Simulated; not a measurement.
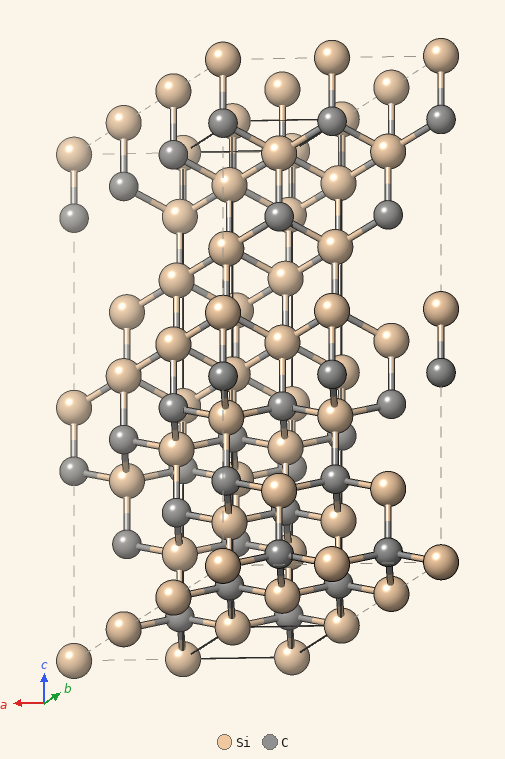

Ball-and-stick representation of a periodic structure, projected from a general direction. The solid frame is a single conventional unit cell within a 2×3×1 block.

SiC, space group P6_3mc (No. 186), a = 3.08 Å, b = 3.08 Å, c = 15.11 Å, α = 90.00°, β = 90.00°, γ = 120.00°.

Theory: DFT, PBEsol, plane waves, PAW. Numerical settings: plane waves up to 420 eV, a 9×9×2 k-point grid, no spin polarisation.

Metal or not?

A semiconductor at this level, with a gap of 2.01 eV, indirect; the smallest direct gap is 3.08 eV.

Estimate ε∞.

ε∞ averages 7.2.

The model was built from a structure listed in the Materials Project. Earlier steps of the study may have refined or changed the cell and positions. A calculation with the program used it as input.

The PBEsol phonon run behind this needed 2.1 min of wall time on 4 threads of Arm Neoverse V2, with a peak memory of 1.3 GiB. The host was shared with other jobs. The program was a development build.
